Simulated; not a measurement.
Input file:

```
crystal:
  lattice:
    - [0.0, 2.269, 2.269]
    - [2.269, 0.0, 2.269]
    - [2.269, 2.269, 0.0]
  atoms:
    - { symbol: B, position: [0.0, 0.0, 0.0] }
    - { symbol: P, position: [0.7340967863, 0.7340967863, 0.7340967863] }
basis:
  ecutwfc: 500
kpoints:
  mp_grid: { grid: [10, 10, 10] }
hamiltonian:
  xc: r2scan
scf:
  occupations: { method: gaussian, width: 0.05 }
output:
  forces: true
  stress: true
  eigenvalues: true
  write_density: true
  write_potential: true
  elf: true
  volumetric_format: npy
```

Run with:

```sh
dft run input.yaml --threads 1 --pin off --max-ram 2560MiB --backend cpu --events-out ev --progress --plain --runs-dir out
```

Below, planes, directions and counts refer to the conventional cell (a = 3.21 Å, b = 3.21 Å, c = 7.86 Å, α = 90.00°, β = 90.00°, γ = 120.00°).

Space group R3m; changed on purpose from its base cell (all P atoms moved -0.125 Å, as atom 2 along Cartesian [1 1 1]); not relaxed (largest force 2.0 eV/Å).

Theory: DFT r2SCAN, scalar-relativistic, plane waves, PAW.

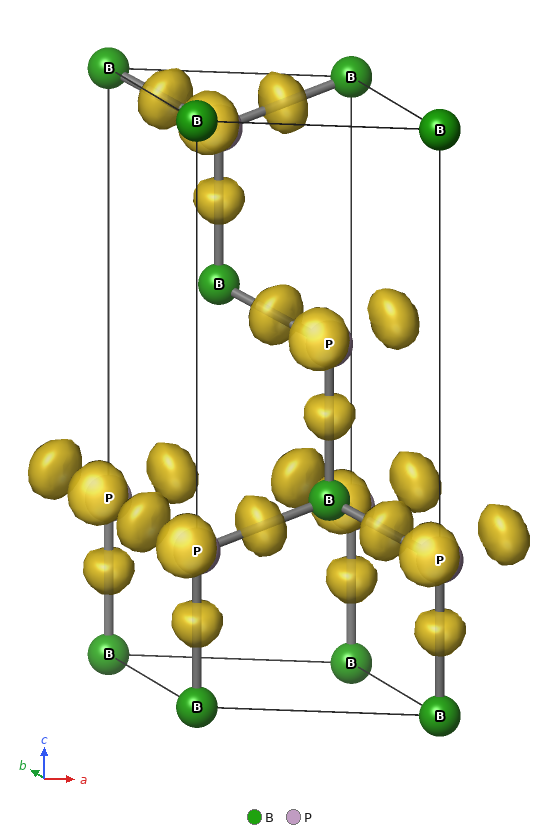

BP. Isosurface of the ELF at 0.9 (yellow), seen slightly off an axis. Only the valence region is drawn (cores and ρ < 0.01 e/Å³ removed). Sticks mark near contacts.

Question: Describe the localisation domains.

Answer: The surface consists of twelve regions between bonded B–P atoms (shared pairs), counted in one cell of 6 atoms. Any copies at cell faces, edges or corners count once. Along the contacts the grid gives the following. B–P (1.93 Å): the ELF peaks at about 0.95 between the atoms; a shared electron pair. B–P (2.09 Å): the ELF peaks at about 0.95 between the atoms (a shared electron pair).

The r2SCAN single point behind this (2 atoms in its input) took 6.3 s (wall time) on one thread of Intel Xeon at 2.7 GHz, with a peak memory of 0.41 GiB. The host was shared, and the program was a development build.
